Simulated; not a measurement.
**Ge8S: geometry relaxation (part 3 of 3)**

The same run, continued: Ge8S (slab, 9 atoms in the cell); DFT PBEsol, scalar-relativistic, plane waves, PAW, no spin polarisation; cutoff 420 eV, 7×5×1 k-mesh, Gaussian smearing of 0.1 eV. The structure derives from an entry of the Crystallography Open Database. The input holds or restrains some coordinates. It belongs to a series of runs on one base structure; here: S put at a top Ge site.

Geometry of the input (Å; fractional positions):
```
4.0134  0.0000  0.0000
0.0000  5.6758  0.0000
0.0000  0.0000  25.0201
Ge 0.5000  0.0000  0.3397
Ge 0.0000  0.2500  0.3397
Ge 0.0000  0.5000  0.4199
Ge 0.5000  0.7500  0.4199
Ge 0.5000  -0.0012  0.5025
Ge 0.0000  0.2512  0.5025
Ge 0.0000  0.5028  0.5819
Ge 0.5000  0.7472  0.5819
S  0.0000  0.5028  0.6722
```

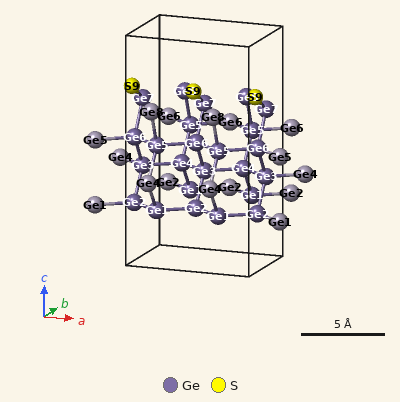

Fig. 1: The geometry at step 12 of the log (ball-and-stick view of the 2 × 1 repeat of the cell, with the vacuum cut short, seen slightly off an axis; neighbours outside the cell are drawn fainter; atoms are numbered from 1 in the order of the input).

## Trajectory as extended XYZ, continued
```
9
Lattice="4.0134 0.0000 0.0000 0.0000 5.6758 0.0000 0.0000 0.0000 25.0201" Properties=species:S:1:pos:R:3:forces:R:3 step=4 energy=-34909.08786
Ge    2.0067    0.0000    8.5000    0.0000   0.2799  -0.0817
Ge    0.0000    1.4189    8.5000    0.0000  -0.3037   0.0027
Ge    0.0000    2.8379   10.5067    0.0000   0.0609  -0.0706
Ge    2.0067    4.2568   10.5067    0.0000   0.0956   0.0714
Ge    2.0067    0.1003   12.4823    0.0000  -0.1066   0.0025
Ge    0.0000    1.4655   12.5373    0.0000   0.1737   0.0078
Ge    0.0000    2.9704   14.5602    0.0000   0.0075   0.4721
Ge    2.0067    4.3857   14.4687    0.0000   0.1449  -0.1160
S     0.0000    2.3751   16.6089    0.0000  -0.3523  -0.2876
9
Lattice="4.0134 0.0000 0.0000 0.0000 5.6758 0.0000 0.0000 0.0000 25.0201" Properties=species:S:1:pos:R:3:forces:R:3 step=5 energy=-34909.19031
Ge    2.0067    0.0000    8.5000    0.0000   0.2806  -0.1212
Ge    0.0000    1.4189    8.5000    0.0000  -0.3212   0.0304
Ge    0.0000    2.8379   10.5067    0.0000   0.0966  -0.0940
Ge    2.0067    4.2568   10.5067    0.0000   0.1376   0.0703
Ge    2.0067    0.1192   12.4718    0.0000  -0.1190   0.0089
Ge    0.0000    1.4920   12.5469    0.0000   0.1832   0.0449
Ge    0.0000    2.9894   14.6004    0.0000  -0.0349   0.3972
Ge    2.0067    4.4181   14.4594    0.0000   0.1199  -0.0356
S     0.0000    2.1896   16.5672    0.0000  -0.3430  -0.3004
9
Lattice="4.0134 0.0000 0.0000 0.0000 5.6758 0.0000 0.0000 0.0000 25.0201" Properties=species:S:1:pos:R:3:forces:R:3 step=6 energy=-34909.29522
Ge    2.0067    0.0000    8.5000    0.0000   0.2728  -0.1585
Ge    0.0000    1.4189    8.5000    0.0000  -0.3335   0.0644
Ge    0.0000    2.8379   10.5067    0.0000   0.1028  -0.0879
Ge    2.0067    4.2568   10.5067    0.0000   0.1932   0.0780
Ge    2.0067    0.1247   12.4741    0.0000  -0.0160  -0.0025
Ge    0.0000    1.5249   12.5672    0.0000   0.0941   0.0558
Ge    0.0000    3.0053   14.6576    0.0000  -0.0684   0.2609
Ge    2.0067    4.4488   14.4707    0.0000   0.0833   0.0858
S     0.0000    2.0005   16.5190    0.0000  -0.3286  -0.2958
9
Lattice="4.0134 0.0000 0.0000 0.0000 5.6758 0.0000 0.0000 0.0000 25.0201" Properties=species:S:1:pos:R:3:forces:R:3 step=7 energy=-34909.39175
Ge    2.0067    0.0000    8.5000    0.0000   0.2608  -0.1908
Ge    0.0000    1.4189    8.5000    0.0000  -0.3387   0.0994
Ge    0.0000    2.8379   10.5067    0.0000   0.0934  -0.0734
Ge    2.0067    4.2568   10.5067    0.0000   0.2540   0.1103
Ge    2.0067    0.1272   12.4834    0.0000   0.0079   0.0074
Ge    0.0000    1.5487   12.5861    0.0000   0.0312   0.0405
Ge    0.0000    3.0111   14.7033    0.0000  -0.0891   0.1348
Ge    2.0067    4.4764   14.5019    0.0000   0.0905   0.1659
S     0.0000    1.8186   16.4485    0.0000  -0.3106  -0.2929
9
Lattice="4.0134 0.0000 0.0000 0.0000 5.6758 0.0000 0.0000 0.0000 25.0201" Properties=species:S:1:pos:R:3:forces:R:3 step=8 energy=-34909.48798
Ge    2.0067    0.0000    8.5000    0.0000   0.2461  -0.2153
Ge    0.0000    1.4189    8.5000    0.0000  -0.3330   0.1294
Ge    0.0000    2.8379   10.5067    0.0000   0.0724  -0.0648
Ge    2.0067    4.2568   10.5067    0.0000   0.3088   0.1581
Ge    2.0067    0.1235   12.4990    0.0000  -0.0190   0.0252
Ge    0.0000    1.5594   12.5994    0.0000  -0.0020   0.0158
Ge    0.0000    3.0078   14.7286    0.0000  -0.1238   0.0622
Ge    2.0067    4.5070   14.5539    0.0000   0.1323   0.2003
S     0.0000    1.6475   16.3546    0.0000  -0.2831  -0.3099
9
Lattice="4.0134 0.0000 0.0000 0.0000 5.6758 0.0000 0.0000 0.0000 25.0201" Properties=species:S:1:pos:R:3:forces:R:3 step=9 energy=-34909.59013
Ge    2.0067    0.0000    8.5000    0.0000   0.2326  -0.2301
Ge    0.0000    1.4189    8.5000    0.0000  -0.3158   0.1514
Ge    0.0000    2.8379   10.5067    0.0000   0.0444  -0.0758
Ge    2.0067    4.2568   10.5067    0.0000   0.3493   0.2113
Ge    2.0067    0.1095   12.5197    0.0000  -0.0471   0.0284
Ge    0.0000    1.5575   12.6043    0.0000  -0.0246   0.0026
Ge    0.0000    2.9969   14.7342    0.0000  -0.1691   0.0367
Ge    2.0067    4.5476   14.6247    0.0000   0.1729   0.2059
S     0.0000    1.4878   16.2422    0.0000  -0.2440  -0.3299
9
Lattice="4.0134 0.0000 0.0000 0.0000 5.6758 0.0000 0.0000 0.0000 25.0201" Properties=species:S:1:pos:R:3:forces:R:3 step=10 energy=-34909.69717
Ge    2.0067    0.0000    8.5000    0.0000   0.2302  -0.2324
Ge    0.0000    1.4189    8.5000    0.0000  -0.2928   0.1672
Ge    0.0000    2.8379   10.5067    0.0000   0.0043  -0.0986
Ge    2.0067    4.2568   10.5067    0.0000   0.3713   0.2598
Ge    2.0067    0.0860   12.5424    0.0000  -0.0697   0.0245
Ge    0.0000    1.5442   12.6024    0.0000  -0.0361  -0.0205
Ge    0.0000    2.9766   14.7274    0.0000  -0.0759  -0.0780
Ge    2.0067    4.5982   14.7092    0.0000   0.2150   0.1623
S     0.0000    1.3440   16.1098    0.0000  -0.3474  -0.1836
9
Lattice="4.0134 0.0000 0.0000 0.0000 5.6758 0.0000 0.0000 0.0000 25.0201" Properties=species:S:1:pos:R:3:forces:R:3 step=11 energy=-34909.80651
Ge    2.0067    0.0000    8.5000    0.0000   0.2480  -0.2217
Ge    0.0000    1.4189    8.5000    0.0000  -0.2750   0.1704
Ge    0.0000    2.8379   10.5067    0.0000  -0.0387  -0.1328
Ge    2.0067    4.2568   10.5067    0.0000   0.3555   0.2765
Ge    2.0067    0.0569   12.5555    0.0000  -0.0278  -0.0091
Ge    0.0000    1.5229   12.5911    0.0000  -0.0390  -0.0196
Ge    0.0000    2.9461   14.7126    0.0000  -0.2159   0.0354
Ge    2.0067    4.6774   14.7934    0.0000   0.2056   0.1823
S     0.0000    1.1824   15.9985    0.0000  -0.2131  -0.2813
9
Lattice="4.0134 0.0000 0.0000 0.0000 5.6758 0.0000 0.0000 0.0000 25.0201" Properties=species:S:1:pos:R:3:forces:R:3 step=12 energy=-34909.91529
Ge    2.0067    0.0000    8.5000    0.0000   0.2691  -0.2122
Ge    0.0000    1.4189    8.5000    0.0000  -0.2775   0.1791
Ge    0.0000    2.8379   10.5067    0.0000  -0.0576  -0.1492
Ge    2.0067    4.2568   10.5067    0.0000   0.3255   0.2705
Ge    2.0067    0.0461   12.5530    0.0000  -0.0831   0.0816
Ge    0.0000    1.5039   12.5780    0.0000  -0.0205  -0.1293
Ge    0.0000    2.8854   14.7080    0.0000  -0.0599  -0.1141
Ge    2.0067    4.7735   14.8838    0.0000   0.3165   0.0216
S     0.0000    1.0252   15.8828    0.0000  -0.4132   0.0517
9
Lattice="4.0134 0.0000 0.0000 0.0000 5.6758 0.0000 0.0000 0.0000 25.0201" Properties=species:S:1:pos:R:3:forces:R:3 step=13 energy=-34910.02325
Ge    2.0067    0.0000    8.5000    0.0000   0.2693  -0.2057
Ge    0.0000    1.4189    8.5000    0.0000  -0.3003   0.1434
Ge    0.0000    2.8379   10.5067    0.0000   0.0262  -0.2640
Ge    2.0067    4.2568   10.5067    0.0000   0.2507   0.2680
Ge    2.0067    0.0173   12.5657    0.0000   0.2211  -0.3240
Ge    0.0000    1.4791   12.5208    0.0000  -0.1533   0.0787
Ge    0.0000    2.7826   14.7020    0.0000   0.0011  -0.1127
Ge    2.0067    4.9420   14.9311    0.0000  -0.0927   0.4013
S     0.0000    0.8287   15.8508    0.0000  -0.2219   0.0142
9
Lattice="4.0134 0.0000 0.0000 0.0000 5.6758 0.0000 0.0000 0.0000 25.0201" Properties=species:S:1:pos:R:3:forces:R:3 step=14 energy=-34909.96333 accepted=F
Ge    2.0067    0.0000    8.5000    0.0000   0.2988  -0.1719
Ge    0.0000    1.4189    8.5000    0.0000  -0.3429   0.0830
Ge    0.0000    2.8379   10.5067    0.0000   0.0664  -0.1619
Ge    2.0067    4.2568   10.5067    0.0000   0.0854   0.1298
Ge    2.0067    0.0646   12.4970    0.0000  -0.4158   0.6082
Ge    0.0000    1.4213   12.4918    0.0000   0.3161  -0.0590
Ge    0.0000    2.6731   14.6797    0.0000  -0.1633   0.1891
Ge    2.0067    4.9904   15.0888    0.0000  -0.2155  -0.7428
S     0.0000    0.6342   15.8643    0.0000   0.3716   0.1247
9
Lattice="4.0134 0.0000 0.0000 0.0000 5.6758 0.0000 0.0000 0.0000 25.0201" Properties=species:S:1:pos:R:3:forces:R:3 step=15 energy=-34910.05407
Ge    2.0067    0.0000    8.5000    0.0000   0.2813  -0.1840
Ge    0.0000    1.4189    8.5000    0.0000  -0.3188   0.1182
Ge    0.0000    2.8379   10.5067    0.0000  -0.0027  -0.1722
Ge    2.0067    4.2568   10.5067    0.0000   0.2061   0.2360
Ge    2.0067    0.0236   12.5531    0.0000  -0.0371   0.0503
Ge    0.0000    1.4537   12.5193    0.0000  -0.0255  -0.0515
Ge    0.0000    2.7106   14.7043    0.0000  -0.0585   0.0633
Ge    2.0067    4.8932   14.9782    0.0000   0.0530  -0.0126
S     0.0000    0.7352   15.8701    0.0000  -0.0979  -0.0476
9
Lattice="4.0134 0.0000 0.0000 0.0000 5.6758 0.0000 0.0000 0.0000 25.0201" Properties=species:S:1:pos:R:3:forces:R:3 step=16 energy=-34910.06560
Ge    2.0067    0.0000    8.5000    0.0000   0.2772  -0.1680
Ge    0.0000    1.4189    8.5000    0.0000  -0.3180   0.0955
Ge    0.0000    2.8379   10.5067    0.0000  -0.0402  -0.1289
Ge    2.0067    4.2568   10.5067    0.0000   0.1658   0.2123
Ge    2.0067    0.0014   12.5590    0.0000  -0.0262   0.0109
Ge    0.0000    1.4292   12.5101    0.0000   0.0029  -0.0151
Ge    0.0000    2.6265   14.7315    0.0000  -0.0002   0.0128
Ge    2.0067    4.8279   14.9699    0.0000   0.0231   0.0067
S     0.0000    0.6352   15.8718    0.0000  -0.0845  -0.0262
9
Lattice="4.0134 0.0000 0.0000 0.0000 5.6758 0.0000 0.0000 0.0000 25.0201" Properties=species:S:1:pos:R:3:forces:R:3 step=17 energy=-34910.07072
Ge    2.0067    0.0000    8.5000    0.0000   0.2743  -0.1541
Ge    0.0000    1.4189    8.5000    0.0000  -0.3166   0.0762
Ge    0.0000    2.8379   10.5067    0.0000  -0.0702  -0.0997
Ge    2.0067    4.2568   10.5067    0.0000   0.1284   0.1760
Ge    2.0067   -0.0170   12.5599    0.0000   0.0028  -0.0065
Ge    0.0000    1.4114   12.5030    0.0000   0.0004  -0.0096
Ge    0.0000    2.5546   14.7493    0.0000   0.0225   0.0043
Ge    2.0067    4.7697   14.9581    0.0000  -0.0137  -0.0138
S     0.0000    0.5325   15.8554    0.0000  -0.0278   0.0272
9
Lattice="4.0134 0.0000 0.0000 0.0000 5.6758 0.0000 0.0000 0.0000 25.0201" Properties=species:S:1:pos:R:3:forces:R:3 step=18 energy=-34910.07093
Ge    2.0067    0.0000    8.5000    0.0000   0.2750  -0.1358
Ge    0.0000    1.4189    8.5000    0.0000  -0.3111   0.0516
Ge    0.0000    2.8379   10.5067    0.0000  -0.0855  -0.0732
Ge    2.0067    4.2568   10.5067    0.0000   0.1062   0.1482
Ge    2.0067   -0.0208   12.5555    0.0000   0.0011   0.0030
Ge    0.0000    1.4070   12.5041    0.0000   0.0086   0.0255
Ge    0.0000    2.5097   14.7745    0.0000  -0.0103   0.0124
Ge    2.0067    4.7226   14.9404    0.0000   0.0164   0.0358
S     0.0000    0.4697   15.8725    0.0000  -0.0005  -0.0676
9
Lattice="4.0134 0.0000 0.0000 0.0000 5.6758 0.0000 0.0000 0.0000 25.0201" Properties=species:S:1:pos:R:3:forces:R:3 step=19 energy=-34910.07153
Ge    2.0067    0.0000    8.5000    0.0000   0.2758  -0.1386
Ge    0.0000    1.4189    8.5000    0.0000  -0.3125   0.0569
Ge    0.0000    2.8379   10.5067    0.0000  -0.0849  -0.0744
Ge    2.0067    4.2568   10.5067    0.0000   0.1172   0.1545
Ge    2.0067   -0.0181   12.5555    0.0000   0.0014   0.0009
Ge    0.0000    1.4112   12.5070    0.0000   0.0005   0.0042
Ge    0.0000    2.5173   14.7739    0.0000   0.0002  -0.0018
Ge    2.0067    4.7303   14.9427    0.0000   0.0017  -0.0013
S     0.0000    0.4720   15.8588    0.0000   0.0007  -0.0005
```

## Results in brief

| quantity | value |
| --- | --- |
| outcome | converged under the restraints of the input |
| electrons treated | 118 |
| free energy | −34910.0715 eV |
| work function, top face | 5.11 eV |
| work function, bottom face | 4.79 eV |
| Fermi energy | −0.414 eV |
| gap on the k-point mesh | none (metallic) |
| final volume | 569.93 Å³ |
| work function (upper face) | 5.11 eV |
| largest force (length of the vector) at the end, held atoms and coordinates included | 0.318 eV/Å |
| hardware | 2 threads of AMD EPYC (Zen 5), 32 GiB of memory available, shared host |
| wall time | 2 min (CPU time 3.9 min) |
| peak memory | 1.1 GiB |
